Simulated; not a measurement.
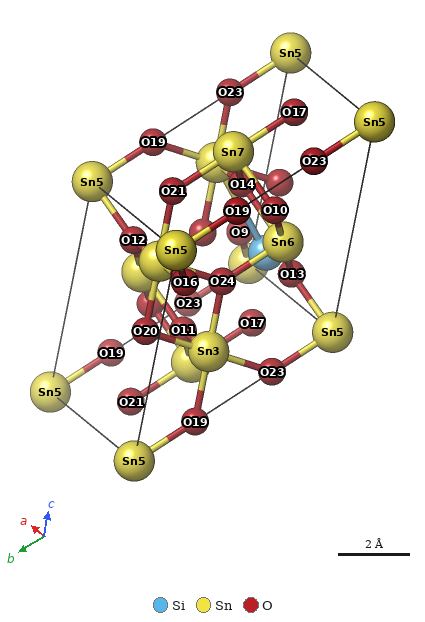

**Figure 1.** The structure as given in the input (ball-and-stick view of the cell of the calculation, seen at an oblique angle; atoms are numbered from 1 in the order of the input). An atom can appear more than once, as a periodic image.

Geometry relaxation, with input and output: Sn$_{7}$SiO$_{16}$ (part 1 of 3)

- system: Sn$_{7}$SiO$_{16}$ (defect cell, 24 atoms in the cell)
- method: DFT PBEsol, scalar-relativistic, plane waves, PAW, no spin polarisation

The structure derives from a Materials Project entry. It belongs to a series of runs on one base structure; here: Si_Sn, charge +0, atoms relaxed at the host's cell. Figures and captions count atoms from 1; the log counts them from 0 in places.

The input:
```yaml
crystal:
  lattice:
    - [-4.7684401835, 4.7684401835, 0.0]
    - [-4.7684401835, -4.7684401835, 0.0]
    - [4.7684401835, 0.0, 6.42479141]
  atoms:
    - { symbol: Si, position: [0.625, 0.125, 0.25] }
    - { symbol: Sn, position: [0.875, 0.375, 0.75] }
    - { symbol: Sn, position: [0.125, 0.625, 0.25] }
    - { symbol: Sn, position: [0.375, 0.875, 0.75] }
    - { symbol: Sn, position: [0.0, 1.0, 0.0] }
    - { symbol: Sn, position: [0.25, 0.25, 0.5] }
    - { symbol: Sn, position: [0.5, 0.5, 0.0] }
    - { symbol: Sn, position: [0.75, 0.75, 0.5] }
    - { symbol: O, position: [0.9312544396, 0.125, 0.25] }
    - { symbol: O, position: [0.1812544396, 0.375, 0.75] }
    - { symbol: O, position: [0.4312544396, 0.625, 0.25] }
    - { symbol: O, position: [0.6812544396, 0.875, 0.75] }
    - { symbol: O, position: [0.3187455604, 0.125, 0.25] }
    - { symbol: O, position: [0.5687455604, 0.375, 0.75] }
    - { symbol: O, position: [0.8187455604, 0.625, 0.25] }
    - { symbol: O, position: [0.0687455604, 0.875, 0.75] }
    - { symbol: O, position: [0.5, 0.1937455604, 0.0] }
    - { symbol: O, position: [0.75, 0.4437455604, 0.5] }
    - { symbol: O, position: [0.0, 0.6937455604, 0.0] }
    - { symbol: O, position: [0.25, 0.9437455604, 0.5] }
    - { symbol: O, position: [0.5, 0.8062544396, 0.0] }
    - { symbol: O, position: [0.75, 0.0562544396, 0.5] }
    - { symbol: O, position: [0.0, 0.3062544396, 0.0] }
    - { symbol: O, position: [0.25, 0.5562544396, 0.5] }
  host:
    lattice:
      - [4.7684401835, 0.0, 0.0]
      - [0.0, 4.7684401835, 0.0]
      - [0.0, 0.0, 3.212395705]
    atoms:
      - { symbol: Sn, position: [0.5, 0.5, 0.5] }
      - { symbol: Sn, position: [0.0, 0.0, 0.0] }
      - { symbol: O, position: [0.1937455604, 0.8062544396, 0.5] }
      - { symbol: O, position: [0.8062544396, 0.1937455604, 0.5] }
      - { symbol: O, position: [0.3062544396, 0.3062544396, 0.0] }
      - { symbol: O, position: [0.6937455604, 0.6937455604, 0.0] }
basis:
  ecutwfc: 420
  xc_grid: 2
kpoints:
  mp_grid: { grid: [3, 3, 3], shift: [0.0, 0.0, 0.0] }
hamiltonian:
  xc: pbesol
scf:
  occupations: { method: gaussian, width: 0.02 }
output:
  forces: true
  stress: false
  eigenvalues: true
  charged_corrections: { defect_position: [0.625, 0.125, 0.25] }
  write_density: true
  write_potential: true
  elf: true
  volumetric_format: npy
relax:
  adjacent_minimum: "off"
  f_tol: 0.03
  max_steps: 40
```

Hardware: 8 threads of Arm Neoverse V2, 24 GiB of memory available, shared host.

Launched with:
```bash
dft run input.yaml --threads 8 --pin off --max-ram 16384MiB --backend cpu --events-out ev --progress --plain --runs-dir out
```

What the program printed:
```
Engine: dft, aarch64-unknown-linux-gnu
Pseudopotentials: kind: paw
Pseudopotential: Si, paw, valence charge 4, recommended cutoff 420 eV (normal), Si.paw
Pseudopotential: Sn, paw, valence charge 14, recommended cutoff 420 eV (normal), Sn.paw
Pseudopotential: O, paw, valence charge 6, recommended cutoff 420 eV (normal), O.paw
Functional definition: PBEsol
  exchange = pbesol_x
  correlation = pbesol_c
Crystal: 24 atoms, lattice volume = 292.174 Å³
Basis set: ecut = 420 eV, 5725 PW (Γ), exchange–correlation on 96×96×108 points (8 copies of the dense FFT grid, shifted against one another)
Bands: 123, of which v1, the nominal top of the filled ones, is band 99 counted from 1 (98 counted from 0)
Symmetry: 8 space group operations
Space group: Immm (ITA 71), of the structure as read, at distance tolerance 6.6e-5 Å
k-points: 8 of 27
Non-local potential: Si, projectors of the file, l = 0: 2, l = 1: 2, l = 2: 2
Non-local potential: Sn, projectors of the file, l = 0: 2, l = 1: 2, l = 2: 2, l = 3: 2
Non-local potential: O, projectors of the file, l = 0: 2, l = 1: 2, l = 2: 1
PAW form: soft (Blöchl's): semilocal exchange-correlation on the pseudo side does not see the compensation charge
PAW frozen core: Si, regenerated for the run's functional, and the local potential with it (the file was generated under x = pbe(κ = 0.804, μ = 0.2195149727645171), c = pbe(β = 0.06672455060314922))
PAW frozen core: Sn, regenerated for the run's functional, and the local potential with it (the file was generated under x = pbe(κ = 0.804, μ = 0.2195149727645171), c = pbe(β = 0.06672455060314922))
PAW frozen core: O, regenerated for the run's functional, and the local potential with it (the file was generated under x = pbe(κ = 0.804, μ = 0.2195149727645171), c = pbe(β = 0.06672455060314922))
PAW one-centre angular grid: Si, 110 points (default); XC on 64 Gauss nodes
PAW one-centre angular grid: Sn, 590 points (default); XC on 64 Gauss nodes
PAW one-centre angular grid: O, 110 points (default); XC on 64 Gauss nodes
Initial density: superposition of atomic densities (neutral atoms: chi_scale 0, normalization atom), corrected by the library's trained network
Initial wavefunctions: pseudopotential atomic-orbital guess
Functional: x = pbesol(κ = 0.804, μ = 0.12345679012345678), c = pbesol(β = 0.046)
SCF iter   1: F=—  HF=-51244.030608 eV  |F-HF|=—  |Δ(HF+E_count)|=         —  Δρ=1.60e-2  dr2=5.96e-1  ethr=1.77e-3  ⟨swp⟩=6.0  Hψ=3985  notcnv=0  defer=18
preconditioner: auto → Resta (q_TF=auto, 2.557 Å⁻¹)  ε∞=3.7  [insulator: Δε(μ)=0.526 eV  Ē_g=18.706 eV  σ=0.020 eV  W_gap=1.00  n_scr=84 (ndim 8)  ℏωp=30.6 eV  f_vac=0.025  D(μ)=0.00/eV (n_scr^D=0)  ε∞_Penn≈3.7]
SCF iter   2: F=—  HF=-51243.866961 eV  |F-HF|=—  |Δ(HF+E_count)|=   1.64e-1  Δρ=2.72e-3  dr2=1.23e-2  ethr=3.01e-4  ⟨swp⟩=2.1  Hψ=1516  notcnv=0  defer=142
SCF iter   3: F=—  HF=-51243.864502 eV  |F-HF|=—  |Δ(HF+E_count)|=   2.46e-3  Δρ=1.19e-3  dr2=3.26e-3  ethr=6.19e-6  ⟨swp⟩=2.0  Hψ=1581  notcnv=0  defer=142
SCF iter   4: F=—  HF=-51243.864504 eV  |F-HF|=—  |Δ(HF+E_count)|=   2.18e-6  Δρ=3.92e-4  dr2=4.26e-4  ethr=1.65e-6  ⟨swp⟩=2.0  Hψ=1629  notcnv=0  defer=142
SCF iter   5: F=—  HF=-51243.864568 eV  |F-HF|=—  |Δ(HF+E_count)|=   6.34e-5  Δρ=1.81e-4  dr2=8.45e-5  ethr=2.15e-7  ⟨swp⟩=3.0  Hψ=1634  notcnv=0  defer=142
SCF iter   6: F=-51243.864561 eV  HF=-51243.864558 eV  |F-HF|=2.67e-6  |Δ(HF+E_count)|=   9.80e-6  Δρ=3.86e-5  dr2=3.85e-6  ethr=1.14e-8  ⟨swp⟩=20.2  Hψ=10576  notcnv=0
SCF 1 converged in 6 iterations: F = -51243.864561 eV  dr2 = 3.85e-6
  greatest PAW one-centre occupation: 0.996 electrons in one spin orbital (limit 2), on the Sn atom at site 2 (counted from 0), in its partial waves of l = 2
relax step   1: F+E_penalty+E_count = -51243.86456059 eV  Δ(F+E_penalty+E_count) = +0.000e0 eV  max|allowed force component| = 2.065e0 eV/Å  Δτ_max = 0.0000 Å  (6 SCF iters, dr2 threshold 2.25e-5 eV, accepted)
Initial density: handed on by an earlier stage of this run
Initial wavefunctions: those handed on with the density
iter 1 solved again at ethr=1.63e-4 eV; its pass at ethr=3.10e-3 eV (dr2=3.23e-1 eV) is discarded
SCF iter   1: F=—  HF=-51245.286875 eV  |F-HF|=—  |Δ(HF+E_count)|=         —  Δρ=1.50e-2  dr2=3.28e-1  ethr=1.63e-4  ⟨swp⟩=2.0  Hψ=3343  notcnv=0  defer=141
preconditioner: auto → Resta (q_TF=auto, 2.557 Å⁻¹)  ε∞=3.6  [insulator: Δε(μ)=0.666 eV  Ē_g=18.787 eV  σ=0.020 eV  W_gap=1.00  n_scr=84 (ndim 8)  ℏωp=30.6 eV  f_vac=0.020  D(μ)=0.00/eV (n_scr^D=0)  ε∞_Penn≈3.6]
SCF iter   2: F=—  HF=-51245.218893 eV  |F-HF|=—  |Δ(HF+E_count)|=   6.80e-2  Δρ=6.98e-3  dr2=5.30e-2  ethr=1.63e-4  ⟨swp⟩=2.2  Hψ=1688  notcnv=0  defer=141
SCF iter   3: F=—  HF=-51245.212647 eV  |F-HF|=—  |Δ(HF+E_count)|=   6.25e-3  Δρ=2.82e-3  dr2=1.30e-2  ethr=2.67e-5  ⟨swp⟩=2.0  Hψ=1711  notcnv=0  defer=141
SCF iter   4: F=—  HF=-51245.210913 eV  |F-HF|=—  |Δ(HF+E_count)|=   1.73e-3  Δρ=6.42e-4  dr2=9.97e-4  ethr=6.58e-6  ⟨swp⟩=2.1  Hψ=1312  notcnv=0  defer=141
SCF iter   5: F=—  HF=-51245.210935 eV  |F-HF|=—  |Δ(HF+E_count)|=   2.21e-5  Δρ=2.12e-4  dr2=1.33e-4  ethr=5.04e-7  ⟨swp⟩=2.0  Hψ=1260  notcnv=0  defer=141
SCF iter   6: F=—  HF=-51245.210924 eV  |F-HF|=—  |Δ(HF+E_count)|=   1.08e-5  Δρ=1.14e-4  dr2=2.88e-5  ethr=5.05e-8  ⟨swp⟩=20.4  Hψ=9968  notcnv=0
SCF iter   7: F=-51245.210923 eV  HF=-51245.210922 eV  |F-HF|=7.76e-7  |Δ(HF+E_count)|=   2.07e-6  Δρ=3.03e-5  dr2=1.72e-6  ethr=1.45e-8  ⟨swp⟩=12.1  Hψ=8758  notcnv=0
SCF 2 converged in 7 iterations: F = -51245.210923 eV  dr2 = 1.72e-6
relax step   2: F+E_penalty+E_count = -51245.21092295 eV  Δ(F+E_penalty+E_count) = -1.346e0 eV  max|allowed force component| = 1.091e0 eV/Å  Δτ_max = 0.1327 Å  (7 SCF iters, dr2 threshold 1.00e-4 eV, accepted)
SCF iter   1: F=—  HF=-51245.580534 eV  |F-HF|=—  |Δ(HF+E_count)|=         —  Δρ=1.21e-2  dr2=3.64e-1  ethr=1.14e-3  ⟨swp⟩=4.5  Hψ=2182  notcnv=0  defer=126
preconditioner: auto → Resta (q_TF=auto, 2.557 Å⁻¹)  ε∞=3.6  [insulator: Δε(μ)=0.535 eV  Ē_g=18.786 eV  σ=0.020 eV  W_gap=1.00  n_scr=84 (ndim 8)  ℏωp=30.6 eV  f_vac=0.020  D(μ)=0.00/eV (n_scr^D=0)  ε∞_Penn≈3.6]
SCF iter   2: F=—  HF=-51245.507859 eV  |F-HF|=—  |Δ(HF+E_count)|=   7.27e-2  Δρ=6.09e-3  dr2=5.78e-2  ethr=1.84e-4  ⟨swp⟩=2.1  Hψ=1323  notcnv=0  defer=131
SCF iter   3: F=—  HF=-51245.497556 eV  |F-HF|=—  |Δ(HF+E_count)|=   1.03e-2  Δρ=2.56e-3  dr2=1.40e-2  ethr=2.92e-5  ⟨swp⟩=2.0  Hψ=1340  notcnv=0  defer=131
SCF iter   4: F=—  HF=-51245.495388 eV  |F-HF|=—  |Δ(HF+E_count)|=   2.17e-3  Δρ=5.55e-4  dr2=6.36e-4  ethr=7.09e-6  ⟨swp⟩=2.0  Hψ=1290  notcnv=0  defer=131
SCF iter   5: F=—  HF=-51245.495394 eV  |F-HF|=—  |Δ(HF+E_count)|=   6.41e-6  Δρ=2.80e-4  dr2=2.03e-4  ethr=3.21e-7  ⟨swp⟩=2.1  Hψ=1318  notcnv=0  defer=131
SCF iter   6: F=-51245.495357 eV  HF=-51245.495359 eV  |F-HF|=1.78e-6  |Δ(HF+E_count)|=   3.59e-5  Δρ=6.90e-5  dr2=1.13e-5  ethr=3.76e-8  ⟨swp⟩=20.4  Hψ=10259  notcnv=0
SCF 3 converged in 6 iterations: F = -51245.495357 eV  dr2 = 1.13e-5
relax step   3: F+E_penalty+E_count = -51245.49535680 eV  Δ(F+E_penalty+E_count) = -2.844e-1 eV  max|allowed force component| = 7.534e-1 eV/Å  Δτ_max = 0.1275 Å  (6 SCF iters, dr2 threshold 7.44e-5 eV, accepted)
SCF iter   1: F=—  HF=-51245.564221 eV  |F-HF|=—  |Δ(HF+E_count)|=         —  Δρ=3.41e-3  dr2=2.88e-2  ethr=1.32e-4  ⟨swp⟩=3.8  Hψ=1859  notcnv=0  defer=136
preconditioner: auto → Resta (q_TF=auto, 2.557 Å⁻¹)  ε∞=3.6  [insulator: Δε(μ)=0.522 eV  Ē_g=18.798 eV  σ=0.020 eV  W_gap=1.00  n_scr=84 (ndim 8)  ℏωp=30.6 eV  f_vac=0.020  D(μ)=0.00/eV (n_scr^D=0)  ε∞_Penn≈3.6]
SCF iter   2: F=—  HF=-51245.556972 eV  |F-HF|=—  |Δ(HF+E_count)|=   7.25e-3  Δρ=1.73e-3  dr2=4.96e-3  ethr=1.45e-5  ⟨swp⟩=2.0  Hψ=1674  notcnv=0  defer=136
SCF iter   3: F=—  HF=-51245.555815 eV  |F-HF|=—  |Δ(HF+E_count)|=   1.16e-3  Δρ=7.40e-4  dr2=1.49e-3  ethr=2.50e-6  ⟨swp⟩=2.0  Hψ=1528  notcnv=0  defer=136
SCF iter   4: F=—  HF=-51245.555523 eV  |F-HF|=—  |Δ(HF+E_count)|=   2.91e-4  Δρ=1.80e-4  dr2=8.87e-5  ethr=7.53e-7  ⟨swp⟩=2.0  Hψ=1172  notcnv=0  defer=136
SCF iter   5: F=-51245.555501 eV  HF=-51245.555513 eV  |F-HF|=1.21e-5  |Δ(HF+E_count)|=   1.07e-5  Δρ=7.94e-5  dr2=1.67e-5  ethr=4.48e-8  ⟨swp⟩=20.1  Hψ=10234  notcnv=0
SCF 4 converged in 5 iterations: F = -51245.555501 eV  dr2 = 1.67e-5
relax step   4: F+E_penalty+E_count = -51245.55550068 eV  Δ(F+E_penalty+E_count) = -6.014e-2 eV  max|allowed force component| = 9.546e-2 eV/Å  Δτ_max = 0.0281 Å  (5 SCF iters, dr2 threshold 1.00e-4 eV, accepted)
SCF iter   1: F=—  HF=-51245.557421 eV  |F-HF|=—  |Δ(HF+E_count)|=         —  Δρ=6.07e-4  dr2=3.95e-4  ethr=4.71e-6  ⟨swp⟩=3.0  Hψ=1792  notcnv=0  defer=136
preconditioner: auto → Resta (q_TF=auto, 2.557 Å⁻¹)  ε∞=3.6  [insulator: Δε(μ)=0.549 eV  Ē_g=18.796 eV  σ=0.020 eV  W_gap=1.00  n_scr=84 (ndim 8)  ℏωp=30.6 eV  f_vac=0.020  D(μ)=0.00/eV (n_scr^D=0)  ε∞_Penn≈3.6]
SCF iter   2: F=—  HF=-51245.557331 eV  |F-HF|=—  |Δ(HF+E_count)|=   9.00e-5  Δρ=3.11e-4  dr2=1.13e-4  ethr=1.99e-7  ⟨swp⟩=1.1  Hψ=1137  notcnv=0  defer=136
SCF iter   3: F=—  HF=-51245.557307 eV  |F-HF|=—  |Δ(HF+E_count)|=   2.43e-5  Δρ=1.04e-4  dr2=2.59e-5  ethr=5.69e-8  ⟨swp⟩=2.1  Hψ=1591  notcnv=0  defer=136
SCF iter   4: F=—  HF=-51245.557175 eV  |F-HF|=—  |Δ(HF+E_count)|=   1.31e-4  Δρ=2.32e-5  dr2=1.37e-6  ethr=1.31e-8  ⟨swp⟩=2.0  Hψ=1315  notcnv=0  defer=136
SCF iter   5: F=—  HF=-51245.557175 eV  |F-HF|=—  |Δ(HF+E_count)|=   1.40e-7  Δρ=9.66e-6  dr2=2.31e-7  ethr=6.92e-10  ⟨swp⟩=2.0  Hψ=1591  notcnv=0  defer=136
SCF iter   6: F=-51245.557175 eV  HF=-51245.557175 eV  |F-HF|=7.49e-9  |Δ(HF+E_count)|=   3.16e-8  Δρ=3.30e-6  dr2=2.73e-8  ethr=5.05e-11  ⟨swp⟩=16.1  Hψ=7014  notcnv=0
SCF 5 converged in 6 iterations: F = -51245.557175 eV  dr2 = 2.73e-8
relax step   5: F+E_penalty+E_count = -51245.55717530 eV  Δ(F+E_penalty+E_count) = -1.675e-3 eV  max|allowed force component| = 7.748e-2 eV/Å  Δτ_max = 0.0068 Å  (6 SCF iters, accepted)
SCF iter   1: F=—  HF=-51245.557820 eV  |F-HF|=—  |Δ(HF+E_count)|=         —  Δρ=3.61e-4  dr2=2.16e-4  ethr=5.10e-7  ⟨swp⟩=2.0  Hψ=2046  notcnv=0  defer=136
preconditioner: auto → Resta (q_TF=auto, 2.557 Å⁻¹)  ε∞=3.6  [insulator: Δε(μ)=0.551 eV  Ē_g=18.796 eV  σ=0.020 eV  W_gap=1.00  n_scr=84 (ndim 8)  ℏωp=30.6 eV  f_vac=0.020  D(μ)=0.00/eV (n_scr^D=0)  ε∞_Penn≈3.6]
SCF iter   2: F=—  HF=-51245.557741 eV  |F-HF|=—  |Δ(HF+E_count)|=   7.94e-5  Δρ=1.59e-4  dr2=3.83e-5  ethr=1.09e-7  ⟨swp⟩=2.0  Hψ=1474  notcnv=0  defer=136
SCF iter   3: F=—  HF=-51245.557609 eV  |F-HF|=—  |Δ(HF+E_count)|=   1.32e-4  Δρ=6.42e-5  dr2=8.15e-6  ethr=1.94e-8  ⟨swp⟩=2.0  Hψ=1630  notcnv=0  defer=136
SCF iter   4: F=—  HF=-51245.557608 eV  |F-HF|=—  |Δ(HF+E_count)|=   1.16e-6  Δρ=1.98e-5  dr2=1.08e-6  ethr=4.12e-9  ⟨swp⟩=2.1  Hψ=1302  notcnv=0  defer=136
SCF iter   5: F=—  HF=-51245.557608 eV  |F-HF|=—  |Δ(HF+E_count)|=   8.54e-8  Δρ=5.55e-6  dr2=1.13e-7  ethr=5.47e-10  ⟨swp⟩=2.0  Hψ=1155  notcnv=0  defer=136
SCF iter   6: F=-51245.557608 eV  HF=-51245.557608 eV  |F-HF|=2.48e-8  |Δ(HF+E_count)|=   5.28e-9  Δρ=3.87e-6  dr2=3.57e-8  ethr=5.05e-11  ⟨swp⟩=15.0  Hψ=6869  notcnv=0
SCF 6 converged in 6 iterations: F = -51245.557608 eV  dr2 = 3.57e-8
relax step   6: F+E_penalty+E_count = -51245.55760775 eV  Δ(F+E_penalty+E_count) = -4.325e-4 eV  max|allowed force component| = 6.951e-3 eV/Å  Δτ_max = 0.0026 Å  (6 SCF iters, accepted)
```

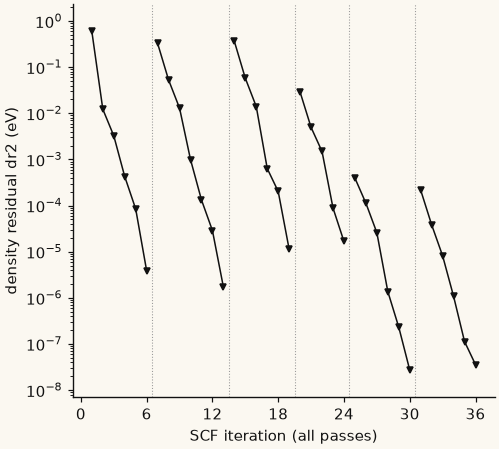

**Figure 2.** Convergence of the self-consistent field: density residual dr2 against the SCF iteration. The dotted lines part the SCF passes of the relaxation: geometry steps, rejected trials and re-solves on a re-selected basis. The 6 passes take 5 to 7 iterations each, 36 in all.

Timing: the PBEsol relaxation behind this (24 atoms in its input) took 21 s (wall time) on 8 threads of Arm Neoverse V2. The machine was shared with other jobs. The program was a development build.
